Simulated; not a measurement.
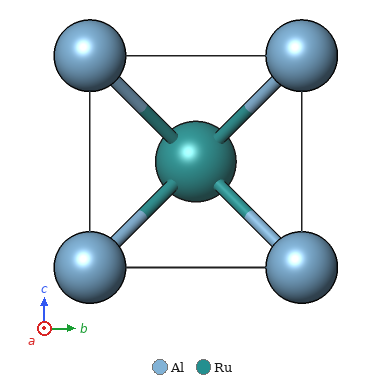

Ball-and-stick drawing of the structure, looking along the a axis. The edges of the conventional unit cell are marked.

Cell constants: a = 3.10 Å, b = 3.10 Å, c = 3.10 Å, α = 90.00°, β = 90.00°, γ = 90.00°.

The composition is AlRu.

Q: What is the coordination of Ru?

A: Eight Al in a cubic arrangement at about 2.7 Å. Not all metal-metal contacts are counted.

Q: What is the topology of the bonding, in broad terms?

A: The bonds build a three-dimensional framework.

Source of the structure: a structure as deposited in the Crystallography Open Database. The cell was then strained or its atoms displaced on purpose. A calculation with the program used it as input.

At this level of theory the cell isn't at rest (stretched, at -16 GPa), so its distances can differ from those at equilibrium, the more so the softer the solid.

Time and hardware: the PBE single point behind this (2 atoms in its input) took 1.4 s of wall time on one thread of Intel Xeon 6975P-C (Granite Rapids). The host was shared, so the time is rough. The program was a development build.
